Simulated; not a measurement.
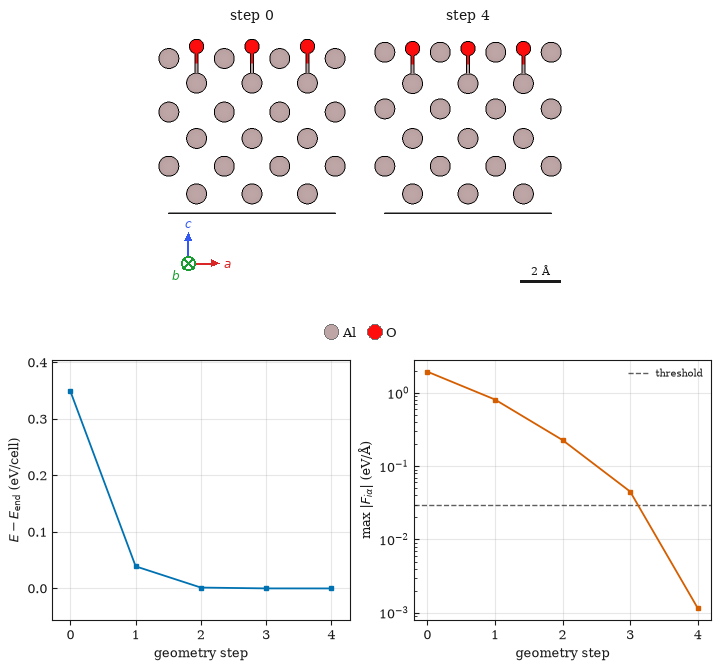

First and last geometry of a constrained relaxation of a slab of composition Al₆O (cut from the Fm-3m phase), with the history of the run. Style: ball-and-stick. Shown: the 3 × 1 repeat of the cell, outlined in the plane, without the vacuum, along the b axis.

Case: O put over an Al atom of a lower plane. The slab is the (1 1 0) face of Al with O on it. 3 atoms are held fixed.

Level of theory: DFT PBEsol, scalar-relativistic, plane waves, PAW. Settings: plane-wave cutoff 420 eV; k-point mesh 10 × 7 × 1; occupations gaussian; smearing width 0.1 eV; no spin polarisation; dipole correction; atoms relaxed in a fixed cell; force threshold 0.03 eV/Å; at most 70 steps.

**What do the curves and the structures tell?**

It converged. The largest move is that of an Al atom, 0.32 Å along the normal (+c). By element the largest moves are Al 0.32 Å, O 0.11 Å. The lattice vectors keep their values. Some distances before and after: Al–O 1.880 → 1.792 Å. The energy falls by 0.349 eV per cell of the calculation in 4 geometry steps. The largest force component left free by the constraints goes from 2 to 0.0012 eV/Å. The run took 46 s on 1 thread of Intel(R) Xeon(R) 6975P-C (Granite Rapids), on a shared host, peak memory 0.52 GiB.

Limits of the set-up: the periodic images lie only 2.8 Å apart, so the values are limited by the cell's size.
